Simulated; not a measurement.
```
CELL_PARAMETERS angstrom
-5.74538 -5.74538 5.74538
5.74538 -5.74538 -5.74538
5.74538 5.74538 5.74538
ATOMIC_POSITIONS crystal
Ga 0.24981 0.53344 0.24973
Ga 0.00230 0.50250 0.50190
Ga 0.49735 0.24969 0.24975
Ga 0.24979 0.24984 0.49734
Ga 0.99761 0.25033 0.75005
Ga 0.75000 0.49776 0.74991
Ga 0.50201 0.50249 0.00227
Ga 0.03337 0.75020 0.24979
Ga 0.74952 0.99758 0.24974
Ga 0.46619 0.96653 0.46624
Ga 0.24984 0.99762 0.74962
Ga 0.00227 0.00226 0.00223
Ga 0.75012 0.25031 0.99760
Ga 0.74951 0.74995 0.49727
Ga 0.49732 0.75001 0.74947
Ga 0.24970 0.75002 0.03314
B 0.24983 0.74980 0.24965
As 0.00159 0.75004 0.49512
As 0.49516 0.50158 0.24971
As 0.24985 0.50169 0.49507
As 0.00443 0.50458 0.75598
As 0.74984 0.75002 0.74979
As 0.49512 0.74994 0.00143
As 0.00152 0.99542 0.24973
As 0.74983 0.25002 0.24974
As 0.49803 0.24355 0.49798
As 0.24979 0.24991 0.74965
As 0.00449 0.25634 0.00434
As 0.75624 0.50466 0.00436
As 0.74342 0.99822 0.49799
As 0.49813 0.99830 0.74345
As 0.24977 0.99528 0.00144
```

Theory: DFT PBE, scalar-relativistic, plane waves, PAW.

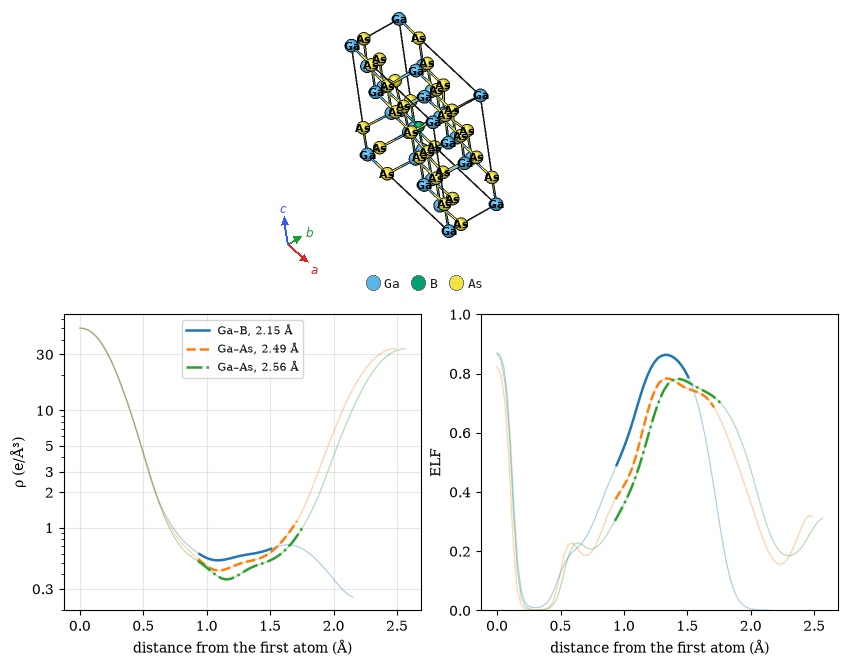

Ga₁₆BAs₁₅ (cell with a defect). Valence electron density and ELF along straight lines between neighbouring atoms. Thin, pale parts lie inside the atomic spheres. The structure is drawn too.

In a PAW calculation such maps are meaningful between the atoms, not at the nuclei.

**Compare the contacts.**

Ga–B (2.15 Å): ρ at the midpoint is about 0.53 e/Å³; the ELF peaks at about 0.85 between the atoms.
Ga–As (2.49 Å): the density is about 0.49 e/Å³ at the midpoint, with its minimum of 0.43 e/Å³ about 1.1 Å from Ga; the ELF peaks at about 0.80 between the atoms.
Ga–As (2.56 Å): ρ at the midpoint is about 0.41 e/Å³, with its minimum of 0.36 e/Å³ about 1.2 Å from Ga; the ELF peaks at about 0.80 between the atoms.

Timing: the PBE relaxation behind this (32 atoms in its input) took 3.5 min on 8 threads of Intel Xeon at 2.5 GHz (Skylake/Cascade Lake), with a peak memory of 3.9 GiB. Launch command: `dft run input.yaml --threads 8 --pin off --max-ram 22528MiB --backend cpu --events-out ev --progress --plain --runs-dir out`. The host was shared with other jobs. The program was a development build.
